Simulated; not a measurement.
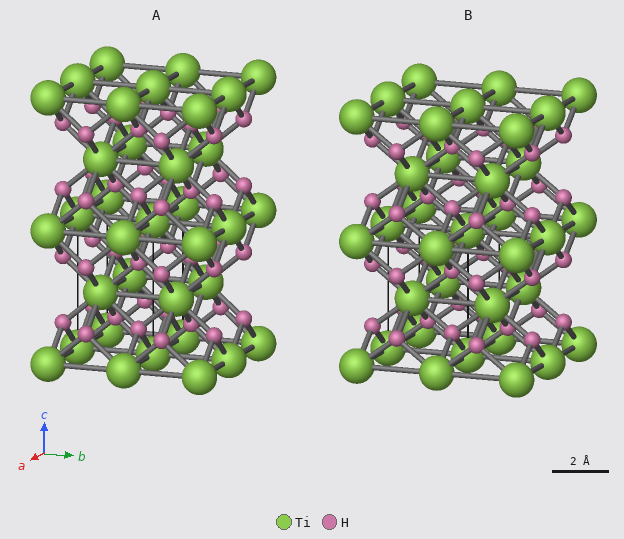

Two geometries of a crystal of TiH$_{2}$ (set up in I4/mmm) (coarse preliminary run), drawn at one scale. One is the start of a relaxation, the other its converged end. Style: ball-and-stick. Shown: the conventional cell (2 times the calculation's cell), repeated 2 × 2 × 2 with one cell outlined, slightly off an axis. Lengths and directions refer to the drawn axes.

All numbers below come from DFT PBE, scalar-relativistic, plane waves, PAW. (plane-wave cutoff 420 eV; k-point mesh 8 × 8 × 8; occupations gaussian; smearing width 0.1 eV; no spin polarisation; cell and atoms relaxed; force threshold 0.0325 eV/Å; at most 70 steps)

> Which one is relaxed?

Structure B is the relaxed one. Case: 2 H put on empty site 2 of 1 host cells, relaxed. Over 4 accepted moves (6 points after the start) the energy falls by 20.5 meV per atom. All forces vanish by symmetry, so only the cell relaxes. Pressure: 5.51 GPa at the start and 0.01 GPa at the end. The SCF was repeated twice at an unchanged geometry on a basis and grid sized afresh for the cell, which shifted the energy by 0.8 meV per atom at most. The atoms keep their places relative to the cell (all moves are under 0.005 Å). The drawn cell changes as follows: a = b 2.908 → 3.073 Å (+5.7 %), c 4.892 → 4.576 Å (−6.5 %); the volume changes by +4.4 %. Near-neighbour distances that change, for instance: Ti–Ti 2.908 → 3.073 Å, Ti–Ti 3.196 → 3.155 Å, H–Ti 1.900 → 1.916 Å. Among the angles between lasting bonds that change: Ti–H–Ti 99.9° → 106.7°, Ti–H–Ti 114.5° → 110.9°. The space group stays I4/mmm (No. 139).

Time and hardware: the PBE cell relaxation behind this (3 atoms in its input) took 3.8 s of wall time on 2 threads of Arm Neoverse V2, with a peak memory of 0.29 GiB. The command was `dft run input.yaml --threads 2 --pin off --max-ram 5120MiB --backend cpu --events-out ev --progress --plain --runs-dir out`. The machine was shared, so the time is rough. The program was a development build.
